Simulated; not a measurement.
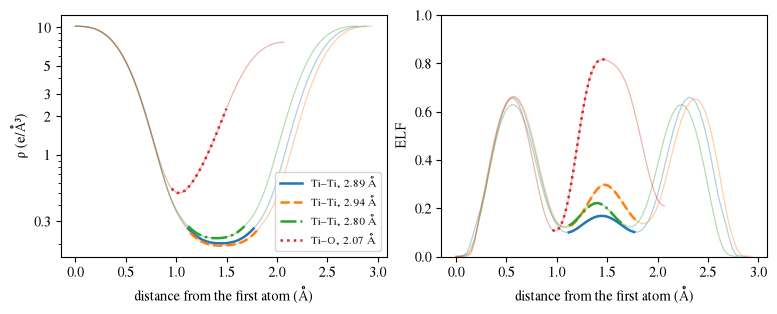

Figure. Ti$_{6}$O. Valence electron density and ELF along straight lines between neighbouring atoms. Thin, pale parts lie inside the atomic spheres.

Space group P-31c; computed without spin polarisation.

Level of theory: DFT PBEsol, scalar-relativistic, plane waves, PAW.

Core electrons are frozen (PAW), and the valence fields are smoothed inside the atomic spheres.

```
Ti O
1.0
     5.05341    0.00000    0.00000
    -2.52670    4.37638    0.00000
     0.00000    0.00000    9.37063
Ti O
12 2
Direct
  0.66812 0.00414 0.11950
  0.99586 0.66398 0.11950
  0.33602 0.33188 0.11950
  0.00414 0.66812 0.61950
  0.66398 0.99586 0.61950
  0.33188 0.33602 0.61950
  0.33188 0.99586 0.88050
  0.00414 0.33602 0.88050
  0.66398 0.66812 0.88050
  0.99586 0.33188 0.38050
  0.33602 0.00414 0.38050
  0.66812 0.66398 0.38050
  0.33333 0.66667 0.75000
  0.66667 0.33333 0.25000
```

> Compare the contacts.

Ti–Ti (2.89 Å): ρ is about 0.2 e/Å³ halfway; the ELF is about 0.15 at the midpoint: no localised pair shows between them.
Ti–Ti (2.94 Å): ρ at the midpoint is about 0.19 e/Å³; the ELF is about 0.30 at the midpoint (no localised pair shows between them).
Ti–Ti (2.80 Å): ρ at the midpoint is about 0.22 e/Å³; the ELF is about 0.20 at the midpoint; no localised pair shows between them.
Ti–O (2.07 Å): the density is about 0.5 e/Å³ at the midpoint; the ELF peaks at about 0.80 in the valence shell of O, 0.6 Å from its nucleus, and is about 0.10 at the midpoint; no localised pair shows between them.

Cost: the PBEsol cell relaxation behind this (14 atoms in its input) took 7.7 min (wall time) on 4 threads of AMD EPYC (Zen 3), with a peak memory of 1.5 GiB. The command was `dft run input.yaml --threads 4 --pin off --max-ram 10240MiB --backend cpu --events-out ev --progress --plain --runs-dir out`. The host was shared, and the program was a development build.
